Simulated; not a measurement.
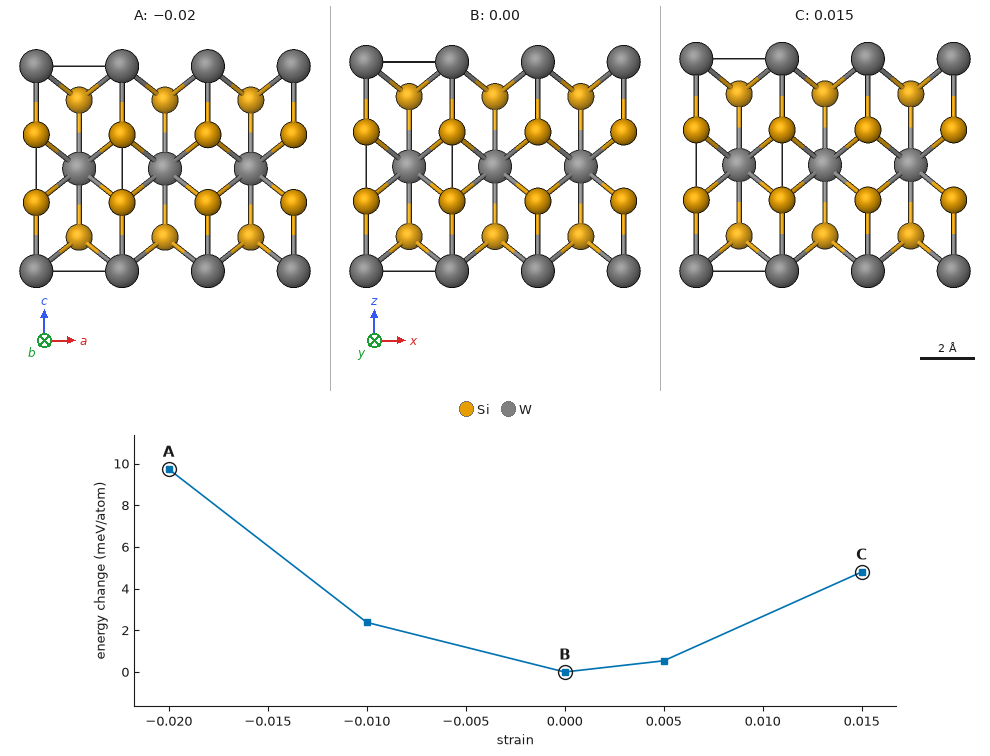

A scan of solid Si2W (I4/mmm): the cell is strained along z alone, with the atoms kept at their fractional coordinates. x, y and z are the Cartesian axes of the input. The lettered frames are marked on the plot. Style: ball-and-stick. Shown: the conventional cell (2 times the calculation's cell), repeated 3 × 2 × 1 with one cell outlined, along the b axis. Lengths and directions refer to the drawn axes.

Theory: DFT PBE, scalar-relativistic, plane waves, PAW. (plane-wave cutoff 420 eV; k-point mesh 20 × 20 × 20; occupations gaussian; smearing width 0.15 eV; no spin polarisation). Energies (free energies at the smearing named) are counted from the relaxed crystal.

> Describe the profile.

Of the computed points the lowest is at the strain 0.00, 0.0 meV/atom. The curvature at zero strain, (1/V) d²E/dε², is about 530 GPa; it is C₃₃ with clamped ions. The distortion keeps the space group I4/mmm. At the strain −0.02 the cell of the drawing goes c 7.867 → 7.709 Å.

Timing: 5 of the runs behind this (PBE single point; inputs of 3 atoms) took 13 to 17 s of wall time each (median 15 s), on one thread of Intel Xeon 6975P-C (Granite Rapids). The hosts were shared, and the program was a development build.
